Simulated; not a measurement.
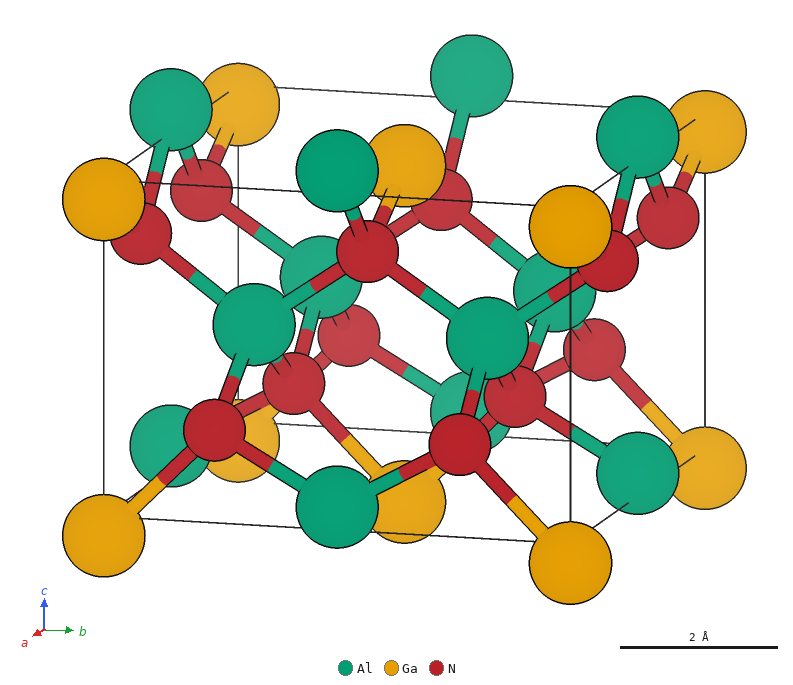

A ball-and-stick rendering, viewed slightly off an axis. The parallelepiped is the conventional unit cell.

Cell dimensions are a = 6.224 Å, b = 6.224 Å, c = 4.401 Å, α = 90.00°, β = 90.00°, γ = 90.00°.

The composition is Al3GaN4.

Give the crystal system and centring.

Base-centred orthorhombic.

Determine the space group.

Cmm2 (No. 35), with Al on 4c, Al on 2b, Ga on 2a, N on 4d and N on 4e.

What lies around N?

Each N has three Al and one Ga in a distorted tetrahedral arrangement (about 1.9 Å to Al, 1.9 to 2.1 Å to Ga).

How is Al coordinated?

Each Al has four N in a distorted tetrahedral arrangement at about 1.9 Å.

In how many dimensions do the bonds extend?

The bonds build a three-dimensional framework.

The structure was taken from a structure listed in the Materials Project. The cell was then strained or its atoms displaced on purpose. The program was used for an electronic-structure calculation on it.

At this level of theory the run's own cell isn't at rest (force components up to 3.7 eV/Å), so its distances can differ from those at equilibrium, the more so the softer the solid.

A run of the r2SCAN single point behind this (8 atoms in its input) took 18 s on 2 threads of Arm Neoverse V1, with a peak memory of 0.55 GiB. Launch command: `dft run input.yaml --threads 2 --pin off --max-ram 5120MiB --backend cpu --events-out ev --progress --plain --runs-dir out`. The host was shared, so the time is rough. The program was a development build.
